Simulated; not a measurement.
A periodic structure is given below.

```
Gd Ti Ge
1.0
     4.06728    0.00000    0.00000
     0.00000    4.06728    0.00000
     0.00000    0.00000   15.65342
Gd Ti Ge
4 4 4
Cartesian
  0.0000 0.0000 5.0819
  2.0336 2.0336 2.7448
  2.0336 2.0336 12.9086
  0.0000 0.0000 10.5715
  0.0000 2.0336 0.0000
  2.0336 0.0000 0.0000
  2.0336 0.0000 7.8267
  0.0000 2.0336 7.8267
  0.0000 0.0000 1.8700
  2.0336 2.0336 5.9567
  2.0336 2.0336 9.6967
  0.0000 0.0000 13.7834
```

Question: Before looking at a picture, describe the arrangement of atoms.

Answer: The formula is GdTiGe. The symmetry is that of I4/mmm (No. 139), on a body-centred tetragonal lattice. In the cell are 4 Gd, 4 Ti, 4 Ge, which makes 4 formula units. Around each Gd lie five Ge at 3.01 to 3.21 Å. The neighbours of Ti are four Ti and four Ge in a distorted cubic arrangement (2.88 Å to Ti, 2.76 Å to Ge). Ge is surrounded by five Gd and four Ti (3.01 to 3.21 Å to Gd, 2.76 Å to Ti). The bonds build a three-dimensional framework.

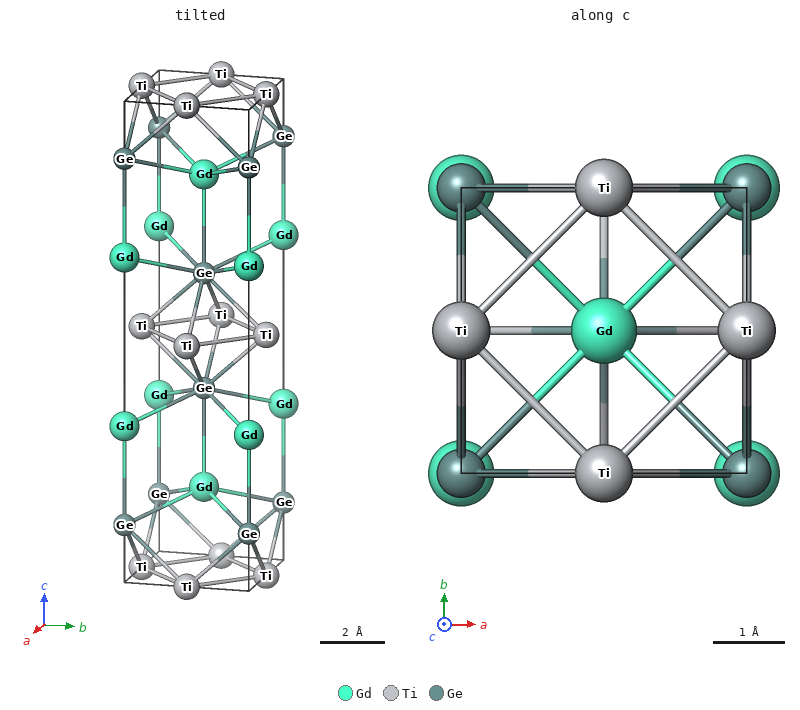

Ball-and-stick drawing of the structure, looking slightly off an axis and along the c axis. Lines trace the edges of the conventional unit cell.

It goes back to a structure as deposited in the Crystallography Open Database. Earlier steps of the study may have refined or changed the cell and positions. It was set up as input for a calculation with the program.

Time and hardware: a run of the HSE06 single point behind this (6 atoms in its input) was stopped at its time limit after 22 min of wall time on 4 threads of Arm Neoverse V1, with a peak memory of 6.3 GiB. Launch command: `dft run input.yaml --threads 4 --pin off --max-ram 8192MiB --backend cpu --events-out ev --progress --plain --runs-dir out`. The host was shared, so the time is rough. The program was a development build.
